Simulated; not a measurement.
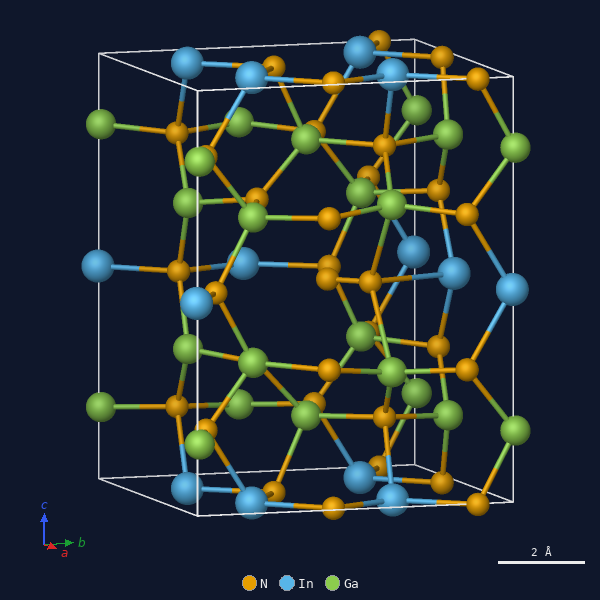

A ball-and-stick rendering, viewed slightly off an axis. The edges of the supercell are marked. The host is InGa₂N₃, in a cell of 48 sites, and the cell is neutral.

> Describe the defect.

Nitrogen on an indium site (an antisite). It is bonded to one N at about 1.2 Å.

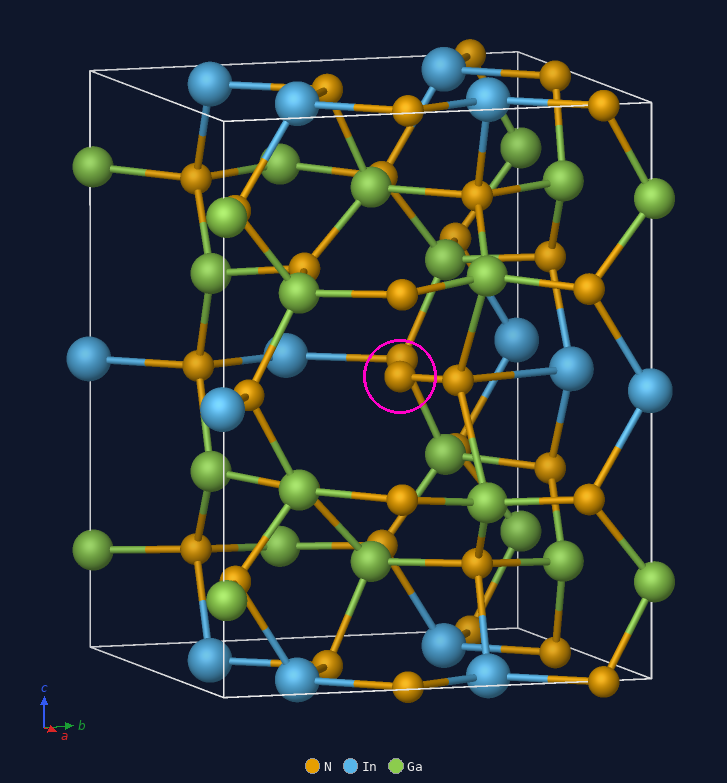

The same cell with a ring at the defect's site.

The atoms were relaxed in the host's cell with DFT PBE, scalar-relativistic, plane waves, PAW.

The PBE relaxation behind this (48 atoms in its input) took 4.5 min (wall time) on 4 threads of Arm Neoverse V2, with a peak memory of 1.9 GiB. The machine was shared with other jobs. The program was a development build.
